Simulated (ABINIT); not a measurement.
AlFe

Input

```
# Pseudopotentials
pp_dirpath "./"
pseudos "Fe.LDA_PW-JTH.xml, Al.LDA_PW-JTH.xml"

# Structure
acell 5.4991030227 5.4991030227 5.4991030227
rprim
     1.0000000000     0.0000000000     0.0000000000
     0.0000000000     1.0000000000     0.0000000000
     0.0000000000     0.0000000000     1.0000000000
ntypat 2
znucl 26 13
natom 2
typat 1 2
xcart
     2.7495515113     2.7495515113     2.7495515113
     0.0000000000     0.0000000000     0.0000000000

# Plane-wave basis
ecut 20.0
pawecutdg 40.0

# k points
kptopt 1
ngkpt 4 4 4
nshiftk 1
shiftk 0.0 0.0 0.0

# Exchange and correlation
ixc 7

# Bands and occupations
nband 15
occopt 3
tsmear 0.00183747

# Spin
nsppol 2
spinat
     0.0000000000     0.0000000000     3.0000000000
     0.0000000000     0.0000000000     0.0000000000

# SCF cycle
nstep 100
tolvrs 1.0e-9

# Output
iomode 3
prtwf 0
prteig 0
prtebands 0
prtden 1
prtvha 1
prtvclmb 1
prtpot 1
```

Launched as:

```sh
abinit run.abi > log 2>&1
```

Below, planes, directions and counts refer to the conventional cell (a = 2.91 Å, b = 2.91 Å, c = 2.91 Å, α = 90.00°, β = 90.00°, γ = 90.00°).

Space group Pm-3m; computed pressure about −20 GPa in this cell; spin-polarised.

These are results of Kohn-Sham DFT of a periodic cell, LDA, JTH PAW LDA v2.0 in ABINIT, not measurements.

Q: Predict the valence pseudo-density between the atoms.

A: Al–Fe (2.52 Å): ρ is about 0.3 e/Å³ halfway.

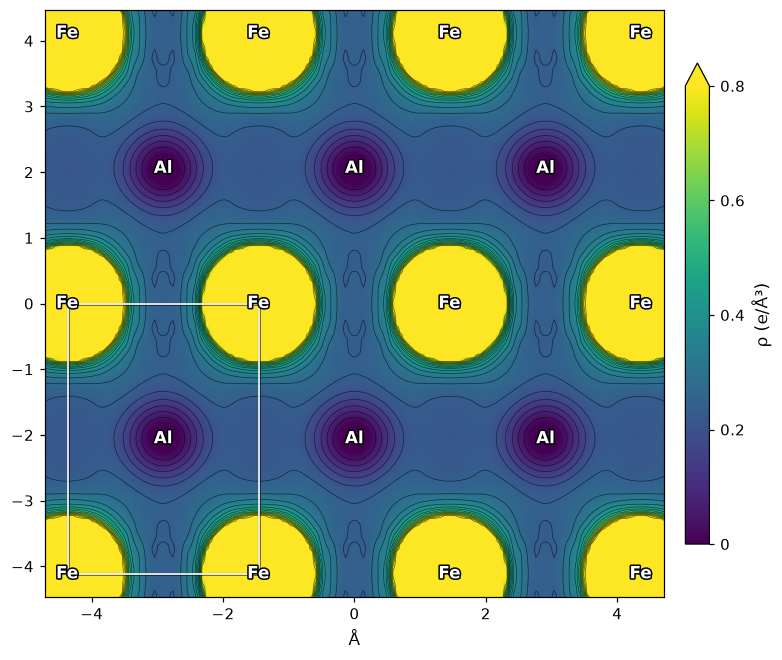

Computed valence pseudo-density on the (011̄) plane of the conventional cell. 

In a PAW calculation such maps are meaningful between the atoms, not at the nuclei.

Run time: the LDA single point behind this (2 atoms in its input) needed 10 s on one thread of Arm Neoverse V1. The host was shared with other jobs, which can slow a run.
